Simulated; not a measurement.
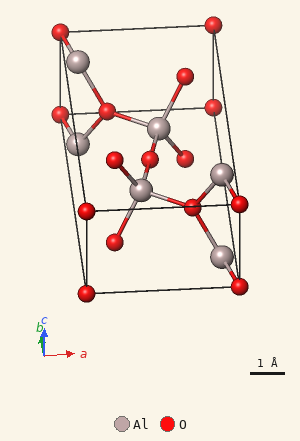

Normal modes of solid Al$_{2}$O$_{3}$, space group Pnnm (No. 58), at the zone centre. Style: ball-and-stick. Shown: the cell of the calculation, from a free direction.

These are results of DFT LDA, scalar-relativistic, plane waves, PAW, not measurements. Settings: plane-wave cutoff 420 eV; k-point mesh 6 × 4 × 8; occupations gaussian; smearing width 0.05 eV; no spin polarisation.

Frequencies are those without the non-analytic (LO–TO) term.

### Which optical modes does it have, at what frequencies, and is it stable there?

The calculation's cell holds 10 atoms, so there are 27 optical modes, in 24 levels. No level is unstable.

| level | symmetry | frequency (cm⁻¹) | activity |
| --- | --- | --- | --- |
| 1 | B₂g | 56 | Raman-active |
| 2 | A_g | 63 | Raman-active |
| 3 | A_u | 83 | silent |
| 4 | B₃u | 102 | infrared-active |
| 5 | B₁u | 114 | infrared-active |
| 6 | B₂u | 205 | infrared-active |
| 7 | two close modes | 255 | not assigned |
| 8 | A_g | 307 | Raman-active |
| 9 | B₃u | 313 | infrared-active |
| 10 | B₁g | 328 | Raman-active |
| 11 | B₃u | 379 | infrared-active |
| 12 | B₂u | 406 | infrared-active |
| 13 | B₂u | 535 | infrared-active |
| 14 | B₁g | 541 | Raman-active |
| 15 | B₁g | 589 | Raman-active |
| 16 | A_g | 656 | Raman-active |
| 17 | two close modes | 687 | not assigned |
| 18 | two close modes | 705 | not assigned |
| 19 | B₃u | 714 | infrared-active |
| 20 | A_g | 733 | Raman-active |
| 21 | B₂u | 769 | infrared-active |
| 22 | B₁g | 884 | Raman-active |
| 23 | B₂u | 1089 | infrared-active |
| 24 | B₃u | 1182 | infrared-active |

The displacement patterns, 6 of the levels:

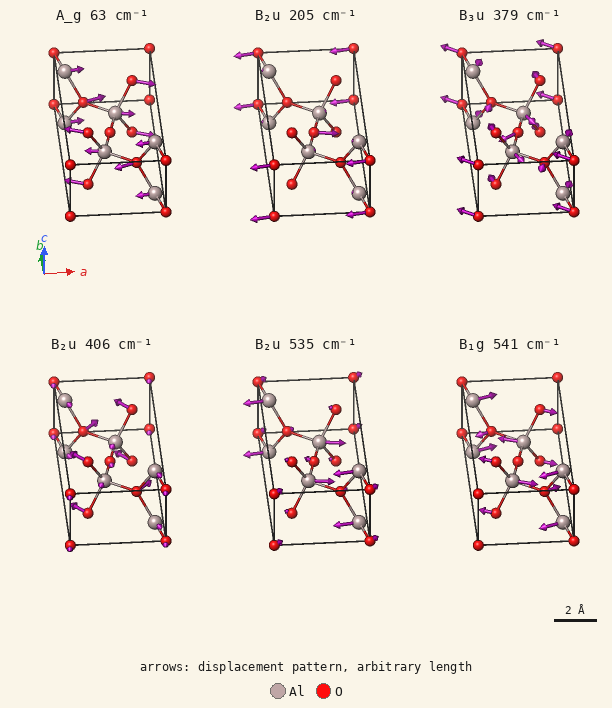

A run of the LDA phonon calculation behind this took 2.8 min of wall time on 2 threads of Intel Xeon Platinum 8488C (Sapphire Rapids), with a peak memory of 0.72 GiB. Launch command: `dft run input.yaml --threads 2 --pin off --max-ram 5120MiB --backend cpu --events-out ev --progress --plain --runs-dir out`. The host was shared with other jobs. The program was a development build.
